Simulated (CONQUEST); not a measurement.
**AlP: polarisation calculation**

- system: AlP (F-43m, 32 atoms in the cell)
- method: Kohn-Sham DFT of a periodic cell, PBEsol, PseudoDojo NC PBEsol, no spin polarisation (CONQUEST 1.3)

The structure derives from an entry of the Crystallography Open Database.

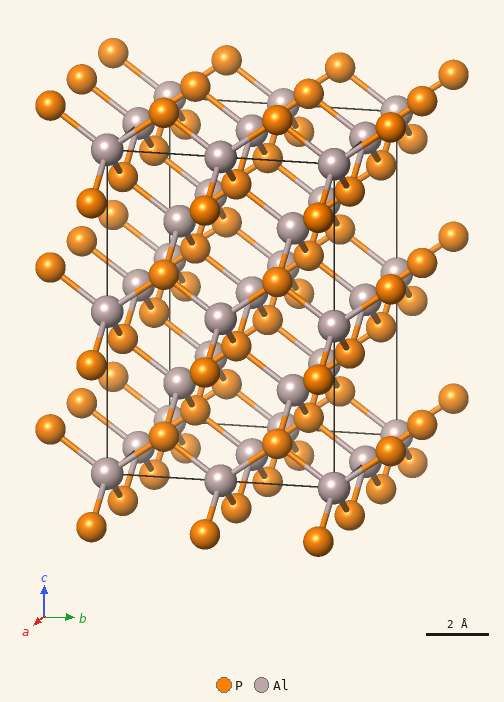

The input geometry (ball-and-stick view of the cell of the calculation, seen slightly off an axis; bonded neighbours outside the cell are drawn too). Near neighbours in the crystal (not all of them lie inside the picture): P has 4 Al at 2.36 Å; Al has 4 P at 2.36 Å.

### Key numbers

```csv
quantity,value
outcome,converged
space group (tolerance 0.01 Å),F-43m (216)
electrons treated,128
free energy,−4006.0572 eV
Fermi energy of the self-consistent step,−4.081 eV
gap on the k-point mesh,3.43 eV
pressure,10.09 GPa
largest force (length of the vector),under 0.001 eV/Å
hardware,"1 thread of Intel Xeon (Granite Rapids), 12 GiB of memory available, shared host"
wall time,24 s
peak memory,0.86 GiB
```

### Notes

The settings depart from the standard set-up of this series, which can bear on the numbers. Points of doubt noted for this run: output prints bohr positions as angstrom; small atomic basis.

### Input file
```
IO.Title AlP
IO.Coordinates coords.dat
IO.FractionalAtomicCoords F
IO.Iprint 2
IO.Iprint_init 1
General.NumberOfSpecies 2
General.PseudopotentialType hamann
General.DistanceUnits A
AtomMove.TypeOfRun static
AtomMove.FullStress T
Grid.GridCutoff 80
DM.SolutionMethod diagon
Diag.MPMesh T
Diag.GammaCentred T
Diag.MPMeshX 1
Diag.MPMeshY 1
Diag.MPMeshZ 1
Diag.kT 0.00183747
minE.SCTolerance 1e-6
SC.MaxIters 100
IO.AtomChargeOutput T
General.CalcPol T
General.PolDir 0
%block ChemicalSpeciesLabel
1 30.970 P
2 26.980 Al
%endblock
```

Launch command:
```bash
Conquest
```

### Output
```
Simulation cell dimensions:     7.7089 A  x     7.7089 A  x    10.9020 A

      Atomic coordinates (A )
         Atom         X         Y         Z  Species
            1    0.0000    3.6419    2.5752        1
            2    0.0000    3.6419   12.8761        1
            3    0.0000   10.9258    2.5752        1
            4    0.0000   10.9258   12.8761        1
            5    3.6419    0.0000    7.7257        1
            6    3.6419    0.0000   18.0266        1
            7    3.6419    7.2838    7.7257        1
            8    3.6419    7.2838   18.0266        1
            9    7.2838    3.6419    2.5752        1
           10    7.2838    3.6419   12.8761        1
           11    7.2838   10.9258    2.5752        1
           12    7.2838   10.9258   12.8761        1
           13   10.9258    0.0000    7.7257        1
           14   10.9258    0.0000   18.0266        1
           15   10.9258    7.2838    7.7257        1
           16   10.9258    7.2838   18.0266        1
           17    0.0000    0.0000    0.0000        2
           18    0.0000    0.0000   10.3009        2
           19    0.0000    7.2838    0.0000        2
           20    0.0000    7.2838   10.3009        2
           21    3.6419    3.6419    5.1504        2
           22    3.6419    3.6419   15.4513        2
           23    3.6419   10.9258    5.1504        2
           24    3.6419   10.9258   15.4513        2
           25    7.2838    0.0000    0.0000        2
           26    7.2838    0.0000   10.3009        2
           27    7.2838    7.2838    0.0000        2
           28    7.2838    7.2838   10.3009        2
           29   10.9258    3.6419    5.1504        2
           30   10.9258    3.6419   15.4513        2
           31   10.9258   10.9258    5.1504        2
           32   10.9258   10.9258   15.4513        2

         Monkhorst-Pack mesh:   1 x   1 x   1 gamma-centred
        This calculation includes non-local pseudopotentials,
         with a maximum core radius of      8.23709393

    Job title: AlP
    Job to be run: static calculation

    Ground state search:
      Support functions represented with PAO basis
      1:1 PAO to SF mapping
      Non-spin-polarised electrons
      Solving for the K matrix using diagonalisation
      Using Fermi-Dirac smearing

    Integration grid size:     60 x   60 x   96

    Integration grid spacing:  0.128 A  x 0.128 A  x 0.114 A

    Number of species:  2
    --------------------------------------------------------
    |   #  mass (au)  Charge (e)  SF Rad (A )  NSF  Label  |
    --------------------------------------------------------
    |   1     30.970       5.000        3.726    4  P      |
    |   2     26.980       3.000        4.497    4  Al     |
    --------------------------------------------------------
          SCF tolerance:                 0.00000100
          SCF iterations:               100

    LibXC version:  6. 2. 2
    Using the GGA functional Perdew, Burke & Ernzerhof SOL
    Using the GGA functional Perdew, Burke & Ernzerhof SOL

           radial cut-off to be used is taken to be max PAO cut-off radius for this species:    6.725484

           greatest ang. mom. for making density from PAOs:  1

           radial cut-off to be used is taken to be max PAO cut-off radius for this species:    8.237094

           greatest ang. mom. for making density from PAOs:  1
    Minimum blocs/proc is     5400. Maximum blocs/proc is     5400
    set_atom_dens: In set_atomic_density, electrons :     128.000000000000
 matrix_size & matrix_size_padH =          128         128

    Screened ion int: energy:     -98.550858725135 Ha

    new_SC_potl: Starting.  Tolerance:  0.10000E-05

    PulayMixSC: Starting Pulay mixing, A_up =  0.500 A_dn =  0.500
    PulayMixSC: Spin non-polarised calculation.
          Harris-Foulkes Energy            :      -147.449629478372543 Ha
          (TS=0 as O(N) or entropic contribution is negligible)
          DFT Total Energy                 :      -147.016655416636581 Ha
          Total number of electrons        :       127.999999999974264
    PulayMixSC: Pulay iteration     1 residual:              0.21267E-02
          Harris-Foulkes Energy            :      -147.221518701662120 Ha
          (TS=0 as O(N) or entropic contribution is negligible)
          DFT Total Energy                 :      -147.219698323017411 Ha
          Total number of electrons        :       127.999984383716935
    PulayMixSC: Pulay iteration     2 residual:              0.55758E-03
          Harris-Foulkes Energy            :      -147.220180797238470 Ha
          (TS=0 as O(N) or entropic contribution is negligible)
          DFT Total Energy                 :      -147.219882440209886 Ha
          Total number of electrons        :       127.999970461272866
    PulayMixSC: Pulay iteration     3 residual:              0.26054E-03
          Harris-Foulkes Energy            :      -147.219885255167128 Ha
          (TS=0 as O(N) or entropic contribution is negligible)
          DFT Total Energy                 :      -147.219884793913963 Ha
          Total number of electrons        :       127.999958049390287
    PulayMixSC: Pulay iteration     4 residual:              0.23746E-05
          Harris-Foulkes Energy            :      -147.219885118625541 Ha
          (TS=0 as O(N) or entropic contribution is negligible)
          DFT Total Energy                 :      -147.219884871215697 Ha
          Total number of electrons        :       127.999957880691127
    PulayMixSC: Pulay iteration     5 residual:              0.15052E-05
          Harris-Foulkes Energy            :      -147.219884993417764 Ha
          (TS=0 as O(N) or entropic contribution is negligible)
          DFT Total Energy                 :      -147.219884991382685 Ha
          Total number of electrons        :       127.999957869967190
    PulayMixSC: Pulay iteration     6 residual:              0.13767E-06
    PulayMixSC: Reached SCF tolerance of  0.13767E-06 after      6 iterations
      | Number of electrons      =       127.999958
      |* band energy as 2Tr[K.H] =       -49.354787683435106 Ha
      |  screened ion-ion energy =       -98.550858725135157 Ha
      |  Ha correction           =        -2.377615347873731 Ha
      |  XC correction           =         3.063420382206737 Ha
      |* Harris-Foulkes energy   =      -147.219884993417764 Ha
      |* DFT total energy        =      -147.219884991382685 Ha
      |  estimated accuracy      =        -0.000000002035080 Ha

      ========================================================

                    Bulk Polarization
                    ==================

    Direction:  1
    Total polarisation:        0.297832529397E-16 e / Bohr^2
    Quantum of polarisation:   0.333199935001E-02 e / Bohr^2
    Total polarisation:        0.170404185598E-14 C / m^2
    Direction:  2
    Total polarisation:        0.645291972388E-17 e / Bohr^2
    Quantum of polarisation:   0.333199935001E-02 e / Bohr^2
    Total polarisation:        0.369202293819E-15 C / m^2
    Direction:  3
    Total polarisation:       -0.983203774007E-16 e / Bohr^2
    Quantum of polarisation:   0.471215867091E-02 e / Bohr^2
    Total polarisation:       -0.562537741345E-14 C / m^2

    force: Forces on atoms (Ha/A )
    force:  Atom   X              Y              Z
    force:     1   0.0000000000   0.0000000000  -0.0000000000
    force:     2   0.0000000000   0.0000000000  -0.0000000000
    force:     3  -0.0000000000   0.0000000000  -0.0000000000
    force:     4  -0.0000000000   0.0000000000  -0.0000000000
    force:     5  -0.0000000000  -0.0000000000   0.0000000000
    force:     6  -0.0000000000   0.0000000000   0.0000000000
    force:     7   0.0000000000  -0.0000000000  -0.0000000000
    force:     8  -0.0000000000   0.0000000000  -0.0000000000
    force:     9   0.0000000000   0.0000000000  -0.0000000000
    force:    10  -0.0000000000   0.0000000000  -0.0000000000
    force:    11   0.0000000000  -0.0000000000  -0.0000000000
    force:    12   0.0000000000  -0.0000000000  -0.0000000000
    force:    13   0.0000000000   0.0000000000   0.0000000000
    force:    14   0.0000000000  -0.0000000000   0.0000000000
    force:    15  -0.0000000000   0.0000000000  -0.0000000000
    force:    16  -0.0000000000   0.0000000000  -0.0000000000
    force:    17  -0.0000000000  -0.0000000000   0.0000000000
    force:    18   0.0000000000  -0.0000000000  -0.0000000000
    force:    19  -0.0000000000  -0.0000000000  -0.0000000000
    force:    20   0.0000000000  -0.0000000000   0.0000000000
    force:    21  -0.0000000000  -0.0000000000  -0.0000000000
    force:    22  -0.0000000000  -0.0000000000  -0.0000000000
    force:    23  -0.0000000000  -0.0000000000   0.0000000000
    force:    24  -0.0000000000   0.0000000000   0.0000000000
    force:    25  -0.0000000000  -0.0000000000  -0.0000000000
    force:    26  -0.0000000000   0.0000000000   0.0000000000
    force:    27  -0.0000000000   0.0000000000  -0.0000000000
    force:    28  -0.0000000000   0.0000000000   0.0000000000
    force:    29   0.0000000000   0.0000000000  -0.0000000000
    force:    30   0.0000000000  -0.0000000000  -0.0000000000
    force:    31   0.0000000000  -0.0000000000   0.0000000000
    force:    32   0.0000000000  -0.0000000000   0.0000000000

    force: Maximum force :        0.00000000(Ha/A ) on atom        12 in z direction
    force: Force Residual:        0.00000000 Ha/A
    force: Total stress:        -12.63840940     0.00000000     0.00000000 GPa
                             0.00000000   -12.63840940     0.00000000
                             0.00000000     0.00000000    -4.99583844
    force: Average pressure:     10.09088575 GPa

    force: Finished force
    get_E_and_F: Change in energy during last step of electronic optimisation:  0.12521E-06

    BIBLIOGRAPHY: Please consider citing the following references in the conquest.bib file

    CONQUEST:         Bowler2002pt, Miyazaki2004, Nakata2020
    Basis:            Bowler2019
    DM:               Bowler:2006xr
    Pseudopotentials: Hamann2013, Bowler2019
    XC references from LibXC:
```

### File coords.dat
```
    7.7088781280     0.0000000000     0.0000000000
    0.0000000000     7.7088781280     0.0000000000
    0.0000000000     0.0000000000    10.9020000000
32
  0.0000000000   1.9272195320   1.3627500000 1 T T T
  0.0000000000   1.9272195320   6.8137500000 1 T T T
  0.0000000000   5.7816585960   1.3627500000 1 T T T
  0.0000000000   5.7816585960   6.8137500000 1 T T T
  1.9272195320   0.0000000000   4.0882500000 1 T T T
  1.9272195320   0.0000000000   9.5392500000 1 T T T
  1.9272195320   3.8544390640   4.0882500000 1 T T T
  1.9272195320   3.8544390640   9.5392500000 1 T T T
  3.8544390640   1.9272195320   1.3627500000 1 T T T
  3.8544390640   1.9272195320   6.8137500000 1 T T T
  3.8544390640   5.7816585960   1.3627500000 1 T T T
  3.8544390640   5.7816585960   6.8137500000 1 T T T
  5.7816585960   0.0000000000   4.0882500000 1 T T T
  5.7816585960   0.0000000000   9.5392500000 1 T T T
  5.7816585960   3.8544390640   4.0882500000 1 T T T
  5.7816585960   3.8544390640   9.5392500000 1 T T T
  0.0000000000   0.0000000000   0.0000000000 2 T T T
  0.0000000000   0.0000000000   5.4510000000 2 T T T
  0.0000000000   3.8544390640   0.0000000000 2 T T T
  0.0000000000   3.8544390640   5.4510000000 2 T T T
  1.9272195320   1.9272195320   2.7255000000 2 T T T
  1.9272195320   1.9272195320   8.1765000000 2 T T T
  1.9272195320   5.7816585960   2.7255000000 2 T T T
  1.9272195320   5.7816585960   8.1765000000 2 T T T
  3.8544390640   0.0000000000   0.0000000000 2 T T T
  3.8544390640   0.0000000000   5.4510000000 2 T T T
  3.8544390640   3.8544390640   0.0000000000 2 T T T
  3.8544390640   3.8544390640   5.4510000000 2 T T T
  5.7816585960   1.9272195320   2.7255000000 2 T T T
  5.7816585960   1.9272195320   8.1765000000 2 T T T
  5.7816585960   5.7816585960   2.7255000000 2 T T T
  5.7816585960   5.7816585960   8.1765000000 2 T T T
```
